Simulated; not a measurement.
# GdNi: what the fields show

```
CELL_PARAMETERS angstrom
3.77800 0.00000 0.00000
0.00000 10.36500 0.00000
0.00000 0.00000 4.22100
ATOMIC_POSITIONS crystal
Gd 0.00000 0.86000 0.75000
Gd 0.50000 0.36000 0.75000
Gd 0.00000 0.14000 0.25000
Gd 0.50000 0.64000 0.25000
Ni 0.00000 0.57200 0.75000
Ni 0.50000 0.07200 0.75000
Ni 0.00000 0.42800 0.25000
Ni 0.50000 0.92800 0.25000
```

Space group Cmcm; spin-polarised.

Method: Kohn-Sham DFT of a periodic cell, PBE, built-in PAW.

The density is the valence pseudo-density of a PAW calculation; it isn't the true density close to the nuclei.

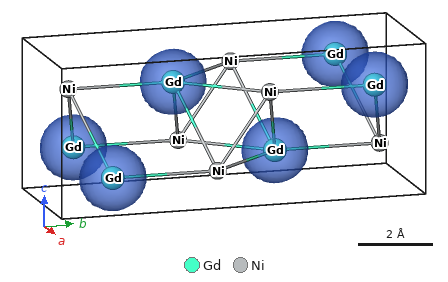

Figure 1. Isosurface of the magnetisation density (up minus down) at +0.2 e/Å³ (blue), seen slightly off an axis. Sticks mark near contacts.

Where is the spin, and how is it ordered?

The largest spin moments sit on Gd: +7.0 μB (×4) in one cell of 8 atoms: parallel moments (a ferromagnetic arrangement) in this solution. The cell of the calculation (4 atoms) carries 14.5 μB of net spin moment.

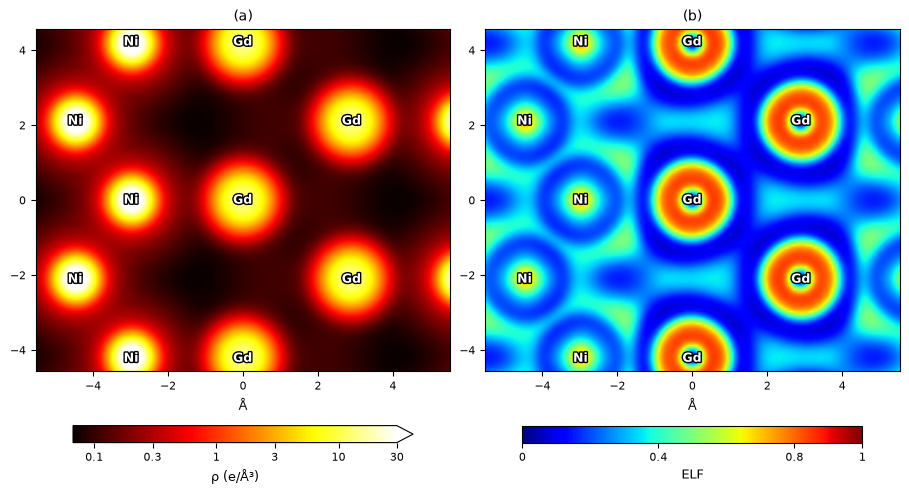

Figure 2. (a) valence pseudo-density; (b) electron localisation function on the (100) plane of the conventional cell.

Read the bonding off the picture.

- The section cuts through Gd and Ni sites.
- Ni–Ni (2.58 Å): ρ at the midpoint is about 0.29 e/Å³; the ELF is about 0.30 at the midpoint: no localised pair shows between them.
- Gd–Ni (2.99 Å): ρ at the midpoint is about 0.2 e/Å³; the ELF is about 0.20 at the midpoint (no shared electron pair shows on this line).
- Between the atoms the lowest density in this plane is 0.07 e/Å³.
- The features right at Gd and Ni lie inside the PAW spheres, where the map follows smoothed inner orbitals and isn't to be read closely.

The PBE single point behind this (4 atoms in its input) needed 48 s of wall time on 2 threads of Arm Neoverse V1, with a peak memory of 0.81 GiB. Launch command: `dft run input.yaml --threads 2 --pin off --max-ram 5632MiB --backend cpu --events-out ev --progress --plain --runs-dir out`. The host was shared with other jobs. The program was a development build.
